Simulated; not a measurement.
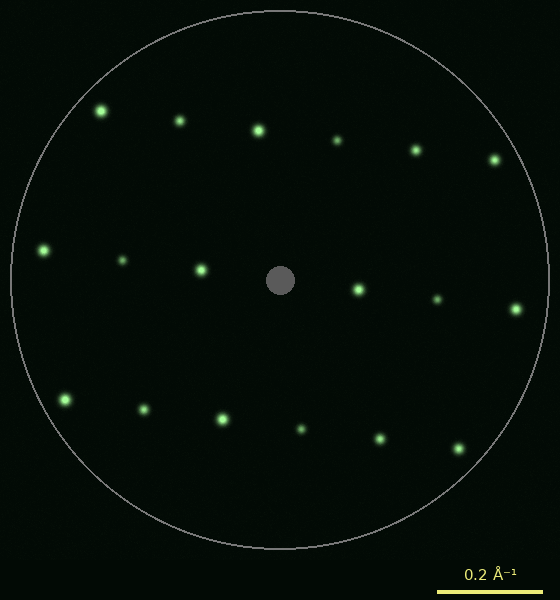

Simulated LEED pattern at 60 eV and normal incidence, from the upper face of a slab model. Spot positions follow from the surface net; brightness is a rough single-scattering estimate from the outer layers, good only for telling present from absent.

Find the real-space surface cell from the pattern.

The spots form a centred rectangular reciprocal net with shortest vectors 0.152 and 0.289 Å⁻¹ at 74.7°. The primitive real-space mesh has edges 3.58 and 6.81 Å at 74.7° (or its supplement) and area 23.5 Å².

The slab has composition InN (20 atoms a cell, 12.6 Å thick). Structure: the end point of a relaxation in a fixed cell with the program, DFT PBE, scalar-relativistic, plane waves, PAW.

```
In N
1.0
     3.58053    0.00000    0.00000
    -1.79026    6.56579    0.00000
     0.00000    0.00000   27.42374
In N
10 10
Direct
  0.88892 0.77785 0.26322
  0.15426 0.30850 0.30400
  0.49016 0.98029 0.37424
  0.76295 0.52588 0.39267
  0.10332 0.20662 0.47423
  0.37165 0.74329 0.49196
  0.71351 0.42699 0.57470
  0.98286 0.96571 0.59053
  0.32655 0.65309 0.67452
  0.59169 0.18335 0.69139
  0.74045 0.48089 0.30999
  0.00112 0.00223 0.32778
  0.34520 0.69039 0.41164
  0.61383 0.22763 0.42716
  0.95619 0.91236 0.51012
  0.22451 0.44900 0.52755
  0.56555 0.13111 0.60846
  0.83661 0.67323 0.62647
  0.17505 0.35010 0.69619
  0.44758 0.89539 0.72319
```

Cost: the PBE relaxation behind this (20 atoms in its input) took 15 min on 2 threads of Intel Xeon Platinum 8488C (Sapphire Rapids), with a peak memory of 2.1 GiB. The command was `dft run input.yaml --threads 2 --pin off --max-ram 6144MiB --backend cpu --events-out ev --progress --plain --runs-dir out`. The host was shared, so the time is rough. The program was a development build.
